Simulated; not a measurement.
System: Te₂Mo, space group P6_3/mmc (No. 194).

The given structure:
```xyz
6
Lattice="3.5566 0.0000 0.0000 -1.7783 3.0801 0.0000 0.0000 0.0000 15.3429" Properties=species:S:1:pos:R:3 pbc="T T T"
Te    0.0000    2.0534    9.6991
Te    1.7783    1.0267    2.0276
Te    0.0000    2.0534   13.3153
Te    1.7783    1.0267    5.6439
Mo    0.0000    2.0534    3.8357
Mo    1.7783    1.0267   11.5072
```

Computed with an electronic-structure code: optical phonons of an insulator on the approach to the zone centre along x, y and z with the field of polar modes, imaginary frequencies are negative; plane waves with PAW datasets. Level: PBE, no spin polarisation.

- wave cutoff: 420 eV
- k mesh: 12×12×2
- occupations: fixed
- pressure: 0 GPa

Describe the result: the polar optical modes, transverse and longitudinal, for each direction of approach to the zone centre.

Along x the polar lines lie at 229.1, 239.1, 281.1 cm⁻¹; along y the polar lines lie at 229.1, 239.1, 281.1 cm⁻¹; along z the polar lines lie at 229.1, 283.4 cm⁻¹ (lines above 2 % of the strongest).

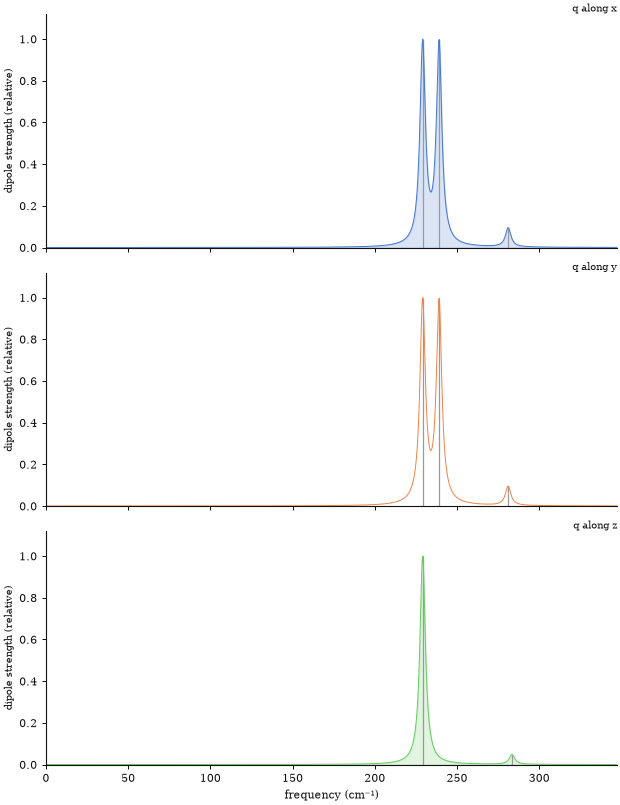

Lines are broadened by Lorentzians of 4 cm⁻¹ full width; each panel is scaled to its strongest line.

Caveats: weakly bound, no dispersion correction.

Run time: the PBE phonon run behind this took 21 min of wall time on 2 threads of AMD EPYC 9R45 (Zen 5), with a peak memory of 3.6 GiB. Launch command: `dft run input.yaml --threads 2 --pin off --max-ram 6144MiB --backend cpu --events-out ev --progress --plain --runs-dir out`. The host was shared, so the time is rough. The program was a development build.
